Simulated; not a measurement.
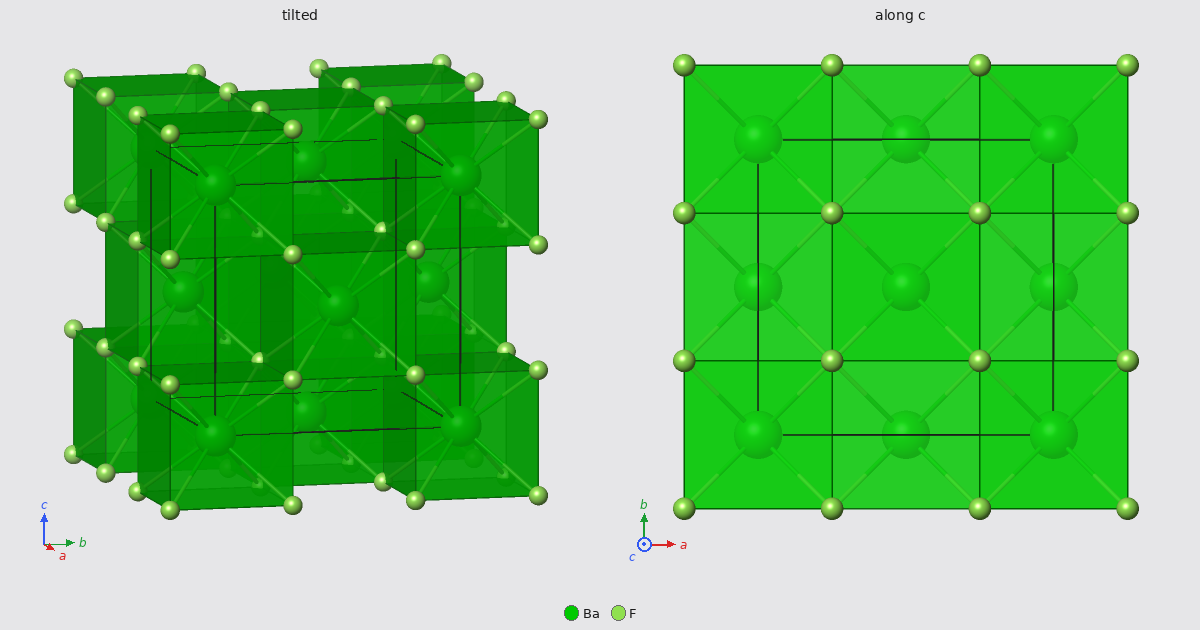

An orthographic polyhedral view of the structure, slightly off an axis and along the c axis. The conventional unit cell is drawn as a box. Some neighbours outside the box are added.

BaF$_{2}$, fluorite (CaF₂ type), space group Fm-3m (No. 225), a = 6.194 Å, b = 6.194 Å, c = 6.194 Å, α = 90.00°, β = 90.00°, γ = 90.00°. The model was built from a structure based on an entry of the Crystallography Open Database. Earlier steps of the study may have refined or changed the cell and positions. A calculation with the program used it as input.

This one geometry was computed with an electronic-structure code (DFT, plane waves, PAW) at three levels of theory: HSE06, PBE and r2SCAN. It was relaxed beforehand with r2SCAN.

How does the band gap change with the level of theory?

Answer. PBE: a gap of 6.84 eV, indirect; r2SCAN: a gap of 7.41 eV, indirect; HSE06: a gap of 8.76 eV, indirect.

Collect the results in a table.

Answer.
| level | cutoff (eV) | k-mesh of the run's cell | gap (eV) | pressure (GPa) |
| --- | --- | --- | --- | --- |
| HSE06 | 420 | 6×6×6 | 8.76 | 0.4 |
| PBE | 420 | 8×8×8 | 6.84 | 1.4 |
| r2SCAN | 500 | 8×8×8 | 7.41 | 0.0 |

Gaps are taken on the k-mesh, the band path or extra points of each run.

Wall-clock times with 3 atoms in the input: PBE single point, 0.65 s; r2SCAN single point, 1.5 s; HSE06 single point, 29 s. They ran on 4 threads of Arm Neoverse V2. The times give a sense of scale, and aren't a controlled comparison. The hosts were shared, so the times are rough. The program was a development build.
